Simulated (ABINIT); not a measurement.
# PtS: geometry relaxation (part 3 of 3)

PtS (4 atoms in the cell); Kohn-Sham DFT of a periodic cell, PBEsol, JTH PAW PBE v2.0, no spin polarisation (ABINIT 10.8.3); cutoff 544.23 eV, 7×7×4 k-mesh, fermi-dirac of 0.05 eV. The structure derives from a Materials Project entry.

Output, continued
```
 Difference of energy with previous step (new-old):
           Absolute (Ha)=-1.55329E-07
           Relative     =-2.07637E-09

--- Iteration: ( 5/60) Internal Cycle: (1/1)
--------------------------------------------------------------------------------

---SELF-CONSISTENT-FIELD CONVERGENCE--------------------------------------------

--- !BeginCycle
iteration_state: {dtset: 1, itime: 5, icycle: 1, }
solver: {iscf: 17, nstep: 100, nline: 4, wfoptalg: 10, }
tolerances: {tolvrs: 1.00E-09, }
...

     iter   Etot(hartree)      deltaE(h)  residm     nres2
 ETOT  1  -74.808343834141    -7.481E+01 4.986E-07 6.971E-04
 ETOT  2  -74.808342753314     1.081E-06 9.326E-08 1.067E-04
 ETOT  3  -74.808342504242     2.491E-07 9.430E-08 2.730E-05
 ETOT  4  -74.808342409153     9.509E-08 4.088E-08 3.191E-06
 ETOT  5  -74.808342417838    -8.685E-09 4.259E-08 5.325E-07
 ETOT  6  -74.808342419330    -1.492E-09 2.815E-08 4.543E-08
 ETOT  7  -74.808342419390    -5.922E-11 3.563E-08 1.078E-08
 ETOT  8  -74.808342419405    -1.505E-11 2.220E-08 5.640E-10

 At SCF step    8       nres2   =  5.64E-10 < tolvrs=  1.00E-09 =>converged.

 Cartesian components of stress tensor (hartree/bohr^3)
  sigma(1 1)=  1.36282321E-07  sigma(3 2)=  0.00000000E+00
  sigma(2 2)=  1.36282321E-07  sigma(3 1)=  0.00000000E+00
  sigma(3 3)=  1.34727093E-07  sigma(2 1)=  0.00000000E+00

--- !ResultsGS
iteration_state: {dtset: 1, itime: 5, icycle: 1, }
comment   : Summary of ground state results
lattice_vectors:
- [  6.5804561,   0.0000000,   0.0000000, ]
- [  0.0000000,   6.5804561,   0.0000000, ]
- [  0.0000000,   0.0000000,  11.5167222, ]
lattice_lengths: [   6.58046,    6.58046,   11.51672, ]
lattice_angles: [ 90.000,  90.000,  90.000, ] # degrees, (23, 13, 12)
lattice_volume:   4.9870173E+02
convergence: {deltae: -1.505E-11, res2:  5.640E-10, residm:  2.220E-08, diffor: null, }
etotal    :  -7.48083424E+01
entropy   :   0.00000000E+00
fermie    :   2.36666992E-01
cartesian_stress_tensor: # hartree/bohr^3
- [  1.36282321E-07,   0.00000000E+00,   0.00000000E+00, ]
- [  0.00000000E+00,   1.36282321E-07,   0.00000000E+00, ]
- [  0.00000000E+00,   0.00000000E+00,   1.34727093E-07, ]
pressure_GPa:  -3.9943E-03
xred      :
- [ -1.7286E-10,   5.0000E-01,  -1.7008E-10, Pt]
- [  5.0000E-01,  -1.7286E-10,   5.0000E-01, Pt]
- [ -1.7286E-10,  -1.7286E-10,   2.5000E-01,  S]
- [ -1.7286E-10,  -1.7286E-10,   7.5000E-01,  S]
cartesian_forces: # hartree/bohr
- [ -0.00000000E+00,  -0.00000000E+00,   1.09595198E-29, ]
- [ -0.00000000E+00,  -0.00000000E+00,   1.09595198E-29, ]
- [ -0.00000000E+00,  -0.00000000E+00,  -1.53433277E-29, ]
- [ -0.00000000E+00,  -0.00000000E+00,  -6.57571186E-30, ]
force_length_stats: {min:   6.57571186E-30, max:   1.53433277E-29, mean:   1.09595198E-29, }
...

 Integrated electronic density in atomic spheres:
 ------------------------------------------------
 Atom  Sphere_radius  Integrated_density
    1        2.51622          8.76969702
    2        2.51622          8.76969702
    3        1.90380          3.59072047
    4        1.90380          3.59072047

---OUTPUT-----------------------------------------------------------------------

 Cartesian coordinates (xcart) [bohr]
 -1.13748030880477E-09  3.29022802476133E+00 -1.95874436170322E-09
  3.29022802476133E+00 -1.13748030880477E-09  5.75836110843258E+00
 -1.13748030880477E-09 -1.13748030880477E-09  2.87918055323692E+00
 -1.13748030880477E-09 -1.13748030880477E-09  8.63754166362824E+00
 Reduced coordinates (xred)
 -1.72857367308765E-10  4.99999999827143E-01 -1.70078284789099E-10
  4.99999999827143E-01 -1.72857367308765E-10  4.99999999829922E-01
 -1.72857367308765E-10 -1.72857367308765E-10  2.49999999829922E-01
 -1.72857367308765E-10 -1.72857367308765E-10  7.49999999829922E-01
 Cartesian forces (fcart) [Ha/bohr]; max,rms= 1.53433E-29 6.57571E-30 (free atoms)
 -0.00000000000000E+00 -0.00000000000000E+00  1.09595197674903E-29
 -0.00000000000000E+00 -0.00000000000000E+00  1.09595197674903E-29
 -0.00000000000000E+00 -0.00000000000000E+00 -1.53433276744864E-29
 -0.00000000000000E+00 -0.00000000000000E+00 -6.57571186049417E-30
 Gradient of E wrt nuclear positions in reduced coordinates (gred)
 -0.00000000000000E+00 -0.00000000000000E+00 -1.26217744835362E-28
 -0.00000000000000E+00 -0.00000000000000E+00 -1.26217744835362E-28
  0.00000000000000E+00  0.00000000000000E+00  1.76704842769507E-28
  0.00000000000000E+00  0.00000000000000E+00  7.57306469012171E-29
 Scale of Primitive Cell (acell) [bohr]
  6.58045605179763E+00  6.58045605179763E+00  1.15167222207826E+01
 Real space primitive translations (rprimd) [bohr]
  6.58045605179763E+00  0.00000000000000E+00  0.00000000000000E+00
  0.00000000000000E+00  6.58045605179763E+00  0.00000000000000E+00
  0.00000000000000E+00  0.00000000000000E+00  1.15167222207826E+01
 Unitary Cell Volume (ucvol) [Bohr^3]=  4.98701733595009E+02
 Angles (23,13,12)= [degrees]
  9.00000000000000E+01  9.00000000000000E+01  9.00000000000000E+01
 Lengths [Bohr]
  6.58045605179763E+00  6.58045605179763E+00  1.15167222207826E+01
 Stress tensor in cartesian coordinates (strten) [Ha/bohr^3]
  1.36282320982103E-07  0.00000000000000E+00  0.00000000000000E+00
  0.00000000000000E+00  1.36282320978634E-07  0.00000000000000E+00
  0.00000000000000E+00  0.00000000000000E+00  1.34727093210885E-07
 Total energy (etotal) [Ha]= -7.48083424194046E+01

 Difference of energy with previous step (new-old):
           Absolute (Ha)=-6.30892E-07
           Relative     =-8.43344E-09

 At Broyd/MD step   5, gradients are converged :
  max grad (force/stress) = 1.3628E-05 < tolmxf= 5.0000E-05 ha/bohr (free atoms)

================================================================================

 ----iterations are completed or convergence reached----

 Mean square residual over all n,k,spin=   54.577E-12; max=  22.202E-09
 reduced coordinates (array xred) for    4 atoms
      -0.000000000173      0.499999999827     -0.000000000170
       0.499999999827     -0.000000000173      0.499999999830
      -0.000000000173     -0.000000000173      0.249999999830
      -0.000000000173     -0.000000000173      0.749999999830
 rms dE/dt=  1.0510E-28; max dE/dt=  3.0292E-28; dE/dt below (all hartree)
    1       0.000000000000      0.000000000000      0.000000000000
    2       0.000000000000      0.000000000000      0.000000000000
    3       0.000000000000      0.000000000000      0.000000000000
    4       0.000000000000      0.000000000000      0.000000000000

 cartesian coordinates (angstrom) at end:
    1     -0.00000000060193     1.74111368819690    -0.00000000103652
    2      1.74111368819690    -0.00000000060193     3.04719346866541
    3     -0.00000000060193    -0.00000000060193     1.52359673381444
    4     -0.00000000060193    -0.00000000060193     4.57079020351637

 cartesian forces (hartree/bohr) at end:
    1     -0.00000000000000    -0.00000000000000     0.00000000000000
    2     -0.00000000000000    -0.00000000000000     0.00000000000000
    3     -0.00000000000000    -0.00000000000000    -0.00000000000000
    4     -0.00000000000000    -0.00000000000000    -0.00000000000000
 frms,max,avg= 6.5757119E-30 1.5343328E-29   0.000E+00  0.000E+00  0.000E+00 h/b

 cartesian forces (eV/Angstrom) at end:
    1     -0.00000000000000    -0.00000000000000     0.00000000000000
    2     -0.00000000000000    -0.00000000000000     0.00000000000000
    3     -0.00000000000000    -0.00000000000000    -0.00000000000000
    4     -0.00000000000000    -0.00000000000000    -0.00000000000000
 frms,max,avg= 3.3813670E-28 7.8898563E-28   0.000E+00  0.000E+00  0.000E+00 e/A
 length scales=  6.580456051798  6.580456051798 11.516722220783 bohr
              =  3.482227377598  3.482227377598  6.094386939404 angstroms
 Fermi (or HOMO) energy (hartree) =   0.23667   Average Vxc (hartree)=  -0.39504
 Eigenvalues (hartree) for nkpt=  30  k points:
 kpt#   1, nband= 20, wtk=  0.00510, kpt=  0.0000  0.0000  0.0000 (reduced coord)
  -0.33925   -0.25807   -0.09881   -0.00303   -0.00303    0.06960    0.10602    0.12270
   0.12989    0.12989    0.14978    0.14978    0.15124    0.15903    0.16271    0.17777
   0.35632    0.35632    0.36251    0.42000
      occupation numbers for kpt#   1
   2.00000    2.00000    2.00000    2.00000    2.00000    2.00000    2.00000    2.00000
   2.00000    2.00000    2.00000    2.00000    2.00000    2.00000    2.00000    2.00000
   0.00000    0.00000    0.00000    0.00000
 prteigrs : prtvol=0 or 1, do not print more k-points.

--- !EnergyTerms
iteration_state     : {dtset: 1, itime: 5, icycle: 1, }
comment             : Components of total free energy in Hartree
kinetic             :  2.48660891401078E+01
hartree             :  1.14912250502419E+01
xc                  : -1.30242232384655E+01
Ewald energy        : -7.20990478875919E+01
psp_core            :  4.50802701746877E+00
local_psp           : -3.98221186974070E+01
PAW spherical_terms :  9.27171137597597E+00
internal            : -7.48083372396699E+01
'-kT*entropy'       : -4.30525830915030E-06
total_energy        : -7.48083415449282E+01
total_energy_eV     : -2.03563867620031E+03
...

--- !EnergyTermsDC
iteration_state     : {dtset: 1, itime: 5, icycle: 1, }
comment             : '"Double-counting" decomposition of free energy'
band_energy         :  1.64289081582153E+00
Ewald energy        : -7.20990478875919E+01
psp_core            :  4.50802701746877E+00
xc_dc               : -1.03128618442787E+01
PAW spherical_terms :  1.45265378443397E+00
internal            : -7.48083381141463E+01
'-kT*entropy'       : -4.30525830915030E-06
total_energy_dc     : -7.48083424194046E+01
total_energy_dc_eV  : -2.03563869999602E+03
...

--- !EnergyTermsWithPAWCore
iteration_state     : {dtset: 1, itime: 5, icycle: 1, }
comment             : 'Components of total free energy, including PAW core contributions'
Total energy        : -3.76145393961703E+04
Total energy DC     : -3.76145393970448E+04
Total energy (eV)   : -1.02354375997386E+06
Total energy DC (eV): -1.02354375999765E+06
...

 Cartesian components of stress tensor (hartree/bohr^3)
  sigma(1 1)=  1.36282321E-07  sigma(3 2)=  0.00000000E+00
  sigma(2 2)=  1.36282321E-07  sigma(3 1)=  0.00000000E+00
  sigma(3 3)=  1.34727093E-07  sigma(2 1)=  0.00000000E+00

-Cartesian components of stress tensor (GPa)         [Pressure= -3.9943E-03 GPa]
- sigma(1 1)=  4.00956431E-03  sigma(3 2)=  0.00000000E+00
- sigma(2 2)=  4.00956431E-03  sigma(3 1)=  0.00000000E+00
- sigma(3 3)=  3.96380793E-03  sigma(2 1)=  0.00000000E+00

== END DATASET(S) ==============================================================
================================================================================

 -outvars: echo values of variables after computation  --------
            acell      6.5804560518E+00  6.5804560518E+00  1.1516722221E+01 Bohr
           etotal     -7.4808342419E+01
            fcart     -0.0000000000E+00 -0.0000000000E+00  1.0959519767E-29
                      -0.0000000000E+00 -0.0000000000E+00  1.0959519767E-29
                      -0.0000000000E+00 -0.0000000000E+00 -1.5343327674E-29
                      -0.0000000000E+00 -0.0000000000E+00 -6.5757118605E-30
           strten      1.3628232098E-07  1.3628232098E-07  1.3472709321E-07
                       0.0000000000E+00  0.0000000000E+00  0.0000000000E+00
           xangst     -6.0192865686E-10  1.7411136882E+00 -1.0365228775E-09
                       1.7411136882E+00 -6.0192865686E-10  3.0471934687E+00
                      -6.0192865686E-10 -6.0192865686E-10  1.5235967338E+00
                      -6.0192865686E-10 -6.0192865686E-10  4.5707902035E+00
             xred     -1.7285736731E-10  4.9999999983E-01 -1.7007828479E-10
                       4.9999999983E-01 -1.7285736731E-10  4.9999999983E-01
                      -1.7285736731E-10 -1.7285736731E-10  2.4999999983E-01
                      -1.7285736731E-10 -1.7285736731E-10  7.4999999983E-01
 Calculation completed.
```

Trajectory as extended XYZ (Å, eV, eV/Å), 5 frames, from step=0 to step=4
```
4
Lattice="3.4945 0.0000 0.0000 0.0000 3.4945 0.0000 0.0000 0.0000 6.1163" Properties=species:S:1:pos:R:3:forces:R:3 step=0 energy=-2035.63462
Pt    0.0000    1.7472    0.0000    0.0000   0.0000   0.0000
Pt    1.7472    0.0000    3.0581    0.0000   0.0000   0.0000
S     0.0000    0.0000    1.5291    0.0000   0.0000   0.0000
S     0.0000    0.0000    4.5872    0.0000   0.0000   0.0000
4
Lattice="3.4894 0.0000 0.0000 0.0000 3.4894 0.0000 0.0000 0.0000 6.1033" Properties=species:S:1:pos:R:3:forces:R:3 step=1 energy=-2035.63763
Pt    0.0000    1.7447    0.0000    0.0000   0.0000   0.0000
Pt    1.7447    0.0000    3.0517    0.0000   0.0000   0.0000
S     0.0000    0.0000    1.5258    0.0000   0.0000   0.0000
S     0.0000    0.0000    4.5775    0.0000   0.0000   0.0000
4
Lattice="3.4839 0.0000 0.0000 0.0000 3.4839 0.0000 0.0000 0.0000 6.0903" Properties=species:S:1:pos:R:3:forces:R:3 step=2 energy=-2035.63868
Pt    0.0000    1.7420    0.0000    0.0000   0.0000   0.0000
Pt    1.7420    0.0000    3.0452    0.0000   0.0000   0.0000
S     0.0000    0.0000    1.5226    0.0000   0.0000   0.0000
S     0.0000    0.0000    4.5678    0.0000   0.0000   0.0000
4
Lattice="3.4838 0.0000 0.0000 0.0000 3.4838 0.0000 0.0000 0.0000 6.0908" Properties=species:S:1:pos:R:3:forces:R:3 step=3 energy=-2035.63868
Pt    0.0000    1.7419    0.0000    0.0000   0.0000   0.0000
Pt    1.7419    0.0000    3.0454    0.0000   0.0000   0.0000
S     0.0000    0.0000    1.5227    0.0000   0.0000   0.0000
S     0.0000    0.0000    4.5681    0.0000   0.0000   0.0000
4
Lattice="3.4822 0.0000 0.0000 0.0000 3.4822 0.0000 0.0000 0.0000 6.0944" Properties=species:S:1:pos:R:3:forces:R:3 step=4 energy=-2035.63870
Pt    0.0000    1.7411    0.0000    0.0000   0.0000   0.0000
Pt    1.7411    0.0000    3.0472    0.0000   0.0000   0.0000
S     0.0000    0.0000    1.5236    0.0000   0.0000   0.0000
S     0.0000    0.0000    4.5708    0.0000   0.0000   0.0000
```

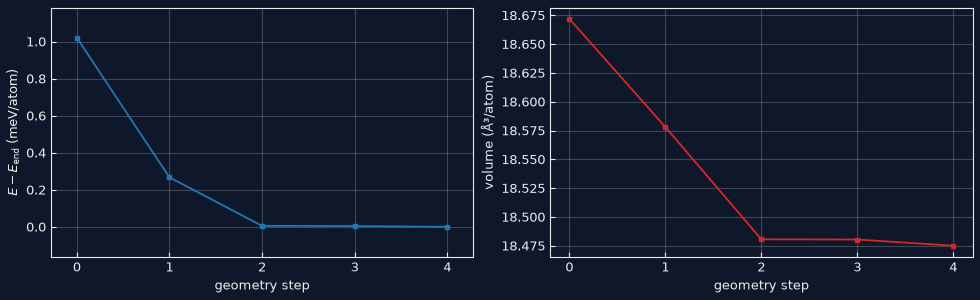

Progress of the relaxation, step by step (steps are counted from 0). No atom moves by more than 0.005 Å relative to the cell. Cell: a = b 3.494 → 3.482 Å (−0.4 %), c 6.116 → 6.094 Å (−0.4 %). Volume −1.1 %. Distances before and after: Pt1–S3 2.322 → 2.314 Å. The space group stays P4_2/mmc (No. 131). Over 4 geometry steps the energy falls by 1.0 meV per atom. All forces vanish by symmetry, so only the cell relaxes. (Atoms are counted from 1 in the order of the input.)

This output came from the following input.

Input
```
# Pseudopotentials
pp_dirpath "./"
pseudos "Pt.GGA_PBE-JTH.xml, S.GGA_PBE-JTH.xml"

# Structure
acell 3.49446173 3.49446173 6.11629389 Angstrom
rprim
     1.0000000000     0.0000000000     0.0000000000
     0.0000000000     1.0000000000     0.0000000000
     0.0000000000     0.0000000000     1.0000000000
ntypat 2
znucl 78 16
natom 4
typat 1 1 2 2
xcart
     0.0000000000     3.3017878113     0.0000000000
     3.3017878113     0.0000000000     5.7790601749
     0.0000000000     0.0000000000     2.8895300875
     0.0000000000     0.0000000000     8.6685902624
chkprim 0
chksymtnons 0
tolsym 1.0e-6

# Plane-wave basis
ecut 20.0
pawecutdg 40.0
pawxcdev 0
pawovlp -1

# k points
kptopt 1
ngkpt 7 7 4
nshiftk 1
shiftk 0.0 0.0 0.0

# Exchange and correlation
ixc -116133

# Bands and occupations
nband 20
occopt 3
tsmear 0.05 eV

# SCF cycle
nstep 100
tolvrs 1.0e-9

# Output
iomode 3
prtwf 0
prtden 0
prteig 0
prtebands 0

# Relaxation
ionmov 2
ntime 60
tolmxf 5.0e-5
optcell 2
dilatmx 1.08
ecutsm 0.5
```

Launch command:
```bash
abinit run.abi > log 2>&1
```

Key numbers

```csv
quantity,value
outcome,converged
space group (tolerance 0.01 Å),P4₂/mmc (131)
electrons treated,32
free energy,−2035.6387 eV
Fermi energy,6.440 eV
gap on the k-point mesh,0.59 eV
pressure,0.00 GPa
final volume,73.90 Å³
largest force (length of the vector) at the end,under 0.001 eV/Å
final cell,"a = 3.482 Å, b = 3.482 Å, c = 6.094 Å, α = 90.00°, β = 90.00°, γ = 90.00°"
hardware,"1 thread of Arm Neoverse V1, 24 GiB of memory available, shared host"
wall time,5.3 min
peak memory,0.18 GiB
```

Spin–orbit coupling is left out, which matters for Pt.
